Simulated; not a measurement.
## ScPt in space group Pm-3m: the states at the Fermi level

```
CELL_PARAMETERS angstrom
3.27000 0.00000 0.00000
0.00000 3.27000 0.00000
0.00000 0.00000 3.27000
ATOMIC_POSITIONS crystal
Sc 0.50000 0.50000 0.50000
Pt 0.00000 0.00000 0.00000
```

These are results of DFT PBE, scalar-relativistic, plane waves, PAW; levels and slopes on a dense k mesh at the converged density, not measurements. No spin polarisation. Mesh 34×34×34, interpolated with the band slopes. The geometry was not relaxed (residual pressure 5 GPa).

Part 1: The sheets

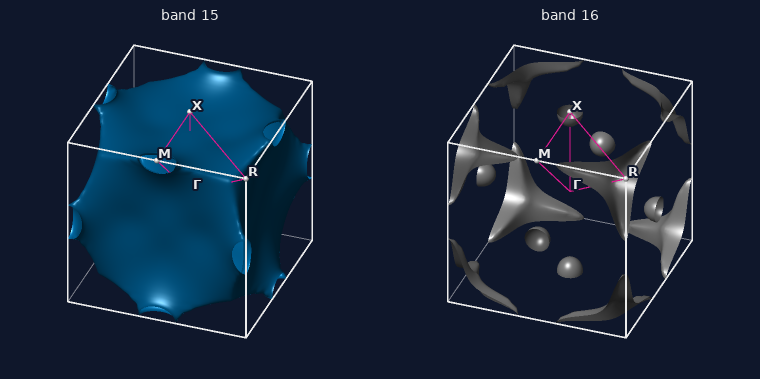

Fermi surface of this crystal. Each panel holds one band. The brighter face of a sheet looks towards empty states.

Q: Summarise the topology of this Fermi surface.

A: Two bands cross the Fermi level; this is a three-dimensional metal.

Band 15: a sheet that is open in all directions, neither an electron nor a hole pocket (the band is filled at R and X and empty at Γ and M).
Band 16: one electron pocket centred at R (5.9 % of the zone) and three electron pockets centred at X (each 0.17 % of the zone).
A pocket cut by a face of the zone is counted once with the part on the opposite face.

Q: How large are the density of states and the plasma frequency?

A: The density of states at the Fermi level is 1.3 states/eV per primitive cell. The intraband plasma frequency is 7.0 eV in all directions.

Part 2: Cuts and bands

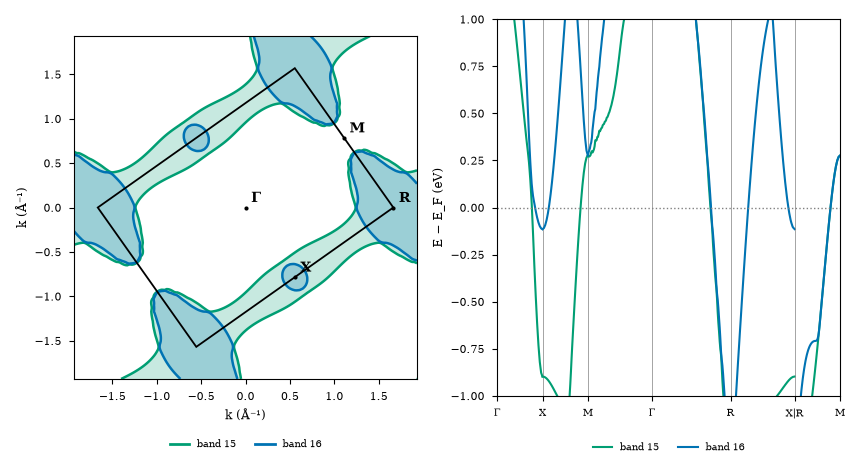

This crystal: cut through the Fermi surface in the plane through Γ, R and M, filled states shaded, and the bands that cross the Fermi level.

Q: For each band, read its level at the labelled points (eV from the Fermi level).

A:
```csv
band,Γ,R,M,X
band 15,above,below,+0.28,−0.90
band 16,above,below,+0.28,−0.12
```

Negative values are filled states; "above" and "below" lie outside the plotted window.

Part 3: Weight on the atoms

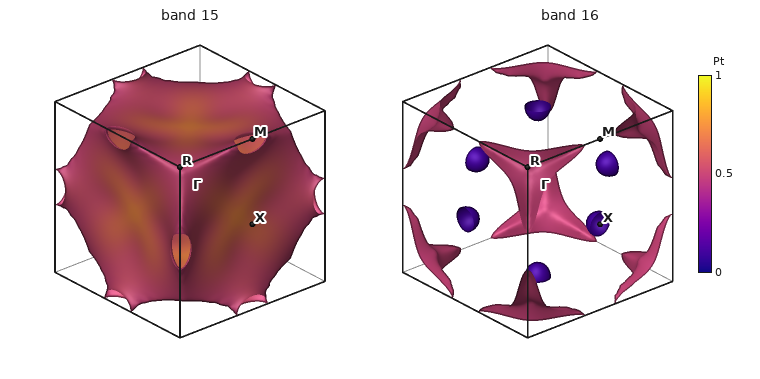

Fermi surface of this crystal, coloured by the weight of the states on Pt (Voronoi cells).

Q: On which elements do the states at the Fermi level lie?

A: Band 15: Pt (56 %) and Sc (44 %). Band 16: Sc (64 %) and Pt (36 %).

Part 4: Nesting

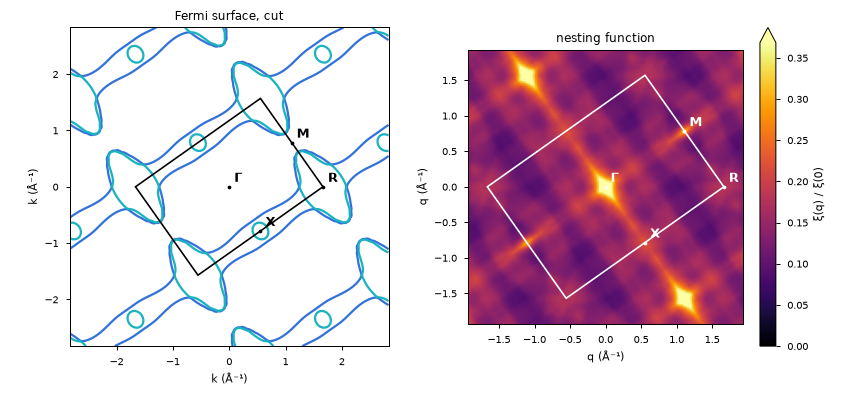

This crystal: a cut of the Fermi surface and the nesting function ξ(q) = Σ δ(ε_k) δ(ε_k+q) over all sheets (each δ a Gaussian as wide as the level changes between mesh points, at least 0.03 eV; heights depend on it), both in the plane through Γ, R and M.

Q: Where does the nesting function have its highest maximum apart from q = 0?

A: The highest maximum lies at M, at q = (0.00, −0.50, −0.50) in units of the primitive reciprocal vectors. It reaches 0.34 of the value at q = 0, against a mean of 0.15. A peak of ξ alone doesn't prove an instability there.

Part 5: Speeds

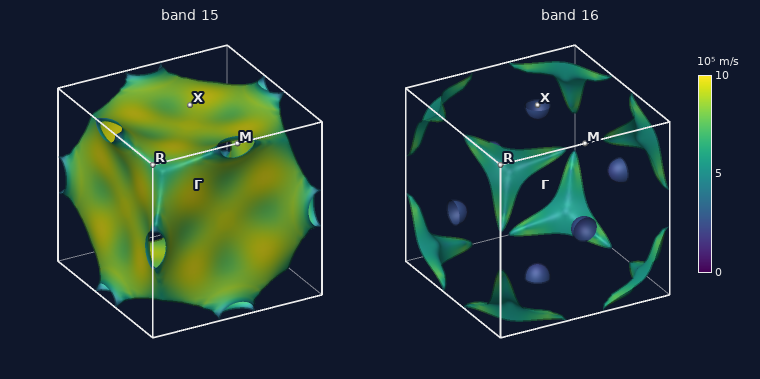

Fermi surface of this crystal, coloured by the Fermi speed.

Q: Give the range and mean of the Fermi speed for each band.

A: Band 15: 5.7 to 9.6 × 10⁵ m/s over most of the sheet, 8.1 × 10⁵ m/s on average over states. Band 16: 2.3 to 7.5 × 10⁵ m/s over most of the sheet, 4.7 × 10⁵ m/s on average over states.

Q: Which of these bands adds most to the density of states at the Fermi level?

A: Band 15, with 0.86 of 1.3 states/eV per cell.

Spin-orbit coupling is left out; with Pt it can split, shift or remove sheets. Necks and pockets thinner than about two mesh steps aren't resolved, so separate pockets may in truth be joined.

Cost: 35 s on 1 thread of Arm Neoverse V1 (shared host), peak memory 0.63 GiB.
